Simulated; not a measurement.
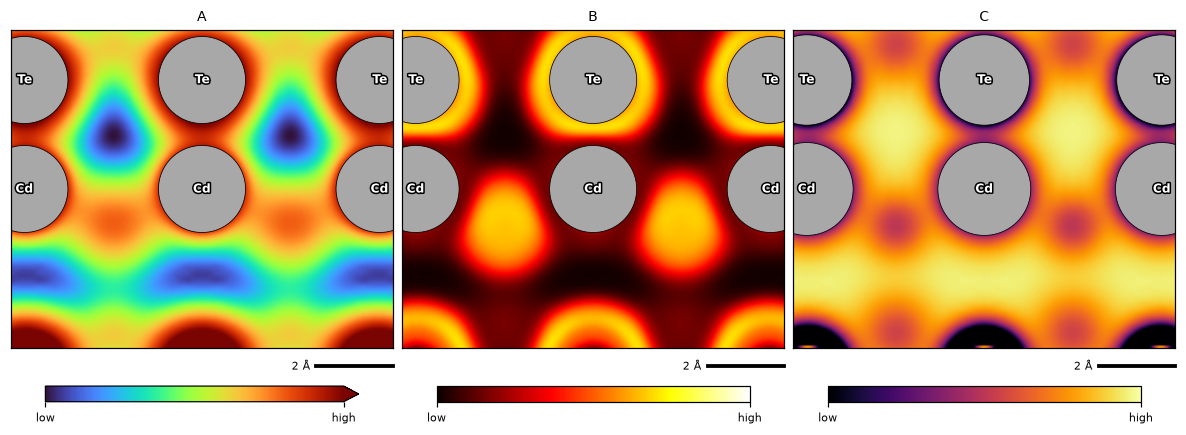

CdTe: 3 fields on the (100) plane of the conventional cell, with unlabelled colour scales. Grey discs cover the atomic cores.

Space group P6₃mc.

These are results of DFT r2SCAN, scalar-relativistic, plane waves, PAW, not measurements.

> Match the panels to the quantities (electron localisation function, electrostatic potential energy of an electron and valence pseudo-density).

Panel A: valence pseudo-density. Panel B: electron localisation function. Panel C: electrostatic potential energy of an electron (low next to the atoms, rising into the space between them). From the grid: Cd–Te (2.84 Å): ρ is about 0.33 e/Å³ halfway; the ELF peaks at about 0.70 in the valence shell of Te, 1.2 Å from its nucleus, and drops to about 0.15 between the two atoms.

Timing: the r2SCAN cell relaxation behind this (4 atoms in its input) took 84 s of wall time on one thread of Intel Xeon at 2.5 GHz (Skylake/Cascade Lake), with a peak memory of 0.73 GiB. The host was shared, and the program was a development build.
